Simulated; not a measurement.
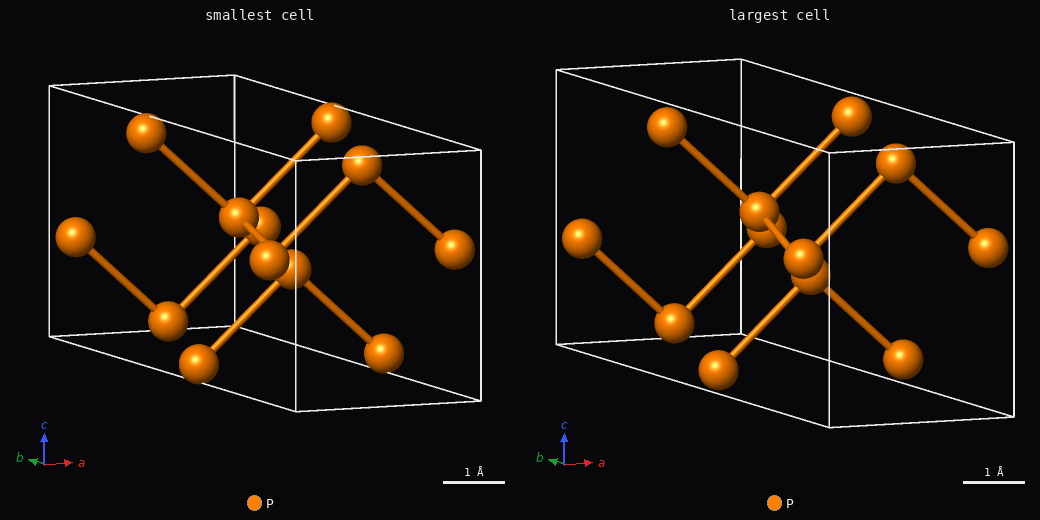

P, space group Cmce (No. 64), relaxed (cell and atoms, zero pressure) with four choices of dispersion term on top of PBE; the smallest and the largest of the relaxed conventional cells are drawn to one scale (sticks follow a distance rule). The start was a structure listed in the Materials Project.

Alike in all runs: unnamed code; functional PBE; potentials built-in PAW; cutoff 420 eV; k mesh 8 × 8 × 6 on the run's cell of 4 atoms; occupations fermi-dirac, width 0.05 eV; no spin polarisation; no spin-orbit coupling.

```tsv
level	volume (Å³/atom)	a (Å)	b (Å)	c (Å)	gap (eV)
none	?	?	?	?	?
D4	17.69	3.321	10.192	4.180	metal
D3(BJ)-ATM	17.84	3.320	10.227	4.204	metal
D3(BJ)	17.57	3.321	10.168	4.163	metal
```

**What does none give?**

Volume 21.25 Å³/atom; a 3.311 Å; b 11.260 Å; c 4.559 Å; gap 0.12 eV. That is the largest volume of all.

**Order the levels by the relaxed volume, smallest first.**

D3(BJ) (17.57 Å³/atom), D4 (17.69 Å³/atom), D3(BJ)-ATM (17.84 Å³/atom), none (21.25 Å³/atom). Rows within a few tenths of a per cent can't be told apart.

Gaps are the least found among the computed k-points, which can miss the band edges.

Caveat: the plane-wave basis is chosen anew once the cell has moved, so the energies of steps on either side of that aren't comparable; the relaxed volumes lie -14 to +4 % from the starting cell; semilocal functionals give gaps below the measured ones; gaps of a few tenths of an eV or less are fragile: at this level of theory the bands may already be inverted off the mesh, while measured gaps, where the compound is known, are often wider than semilocal functionals give.

Cost: 4 timed runs behind this (inputs of 4 atoms) took 19 to 27 s of wall time each, on 2 threads of Arm Neoverse V2. Among them: PBE cell relaxation, 19 s; PBE+D3(BJ) cell relaxation, 25 s; PBE+D4 cell relaxation, 27 s. Launch command: `dft run input.yaml --threads 2 --pin off --max-ram 5632MiB --backend cpu --events-out ev --progress --plain --runs-dir out`. The times give a sense of scale, and aren't a controlled comparison. The hosts were shared, so the times are rough. The program was a development build.
